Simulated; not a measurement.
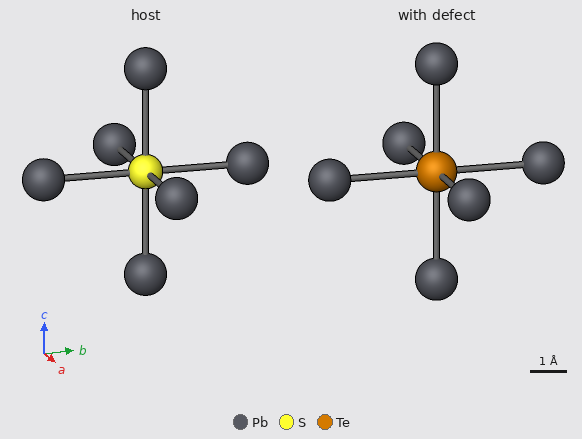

Left: perfect PbS. Right: the same region with one point defect, after relaxing the atoms in a supercell of 54 sites. A ball-and-stick model of the atoms within 3.8 Å of one point, seen slightly off an axis.

Level of theory: DFT, PBE, plane-wave PAW, default files, scalar-relativistic. Set-up: plane-wave cutoff 420 eV; k-point mesh 2 × 2 × 2; occupations fermi dirac; smearing width 0.01 eV; no spin polarisation. The axes drawn are those of the host's conventional cell.

### Which defect is it?

A sulfur atom is replaced by tellurium.

The charge state of the cell is 0.

### How does the lattice respond?

In the host the S atom has 6 Pb at 2.97 Å; the Te atom ends with 6 Pb at 3.10 Å. Of the host's atoms, a lead atom moves furthest from its site, by 0.14 Å. Relaxing the atoms from the host's sites lowers the energy by 0.43 eV.

Run time: a run of the calculation behind this (54 atoms in its input) took 2.4 min of wall time on 4 threads of Arm Neoverse V2, with a peak memory of 6.9 GiB. The machine was shared, and the program was a development build.
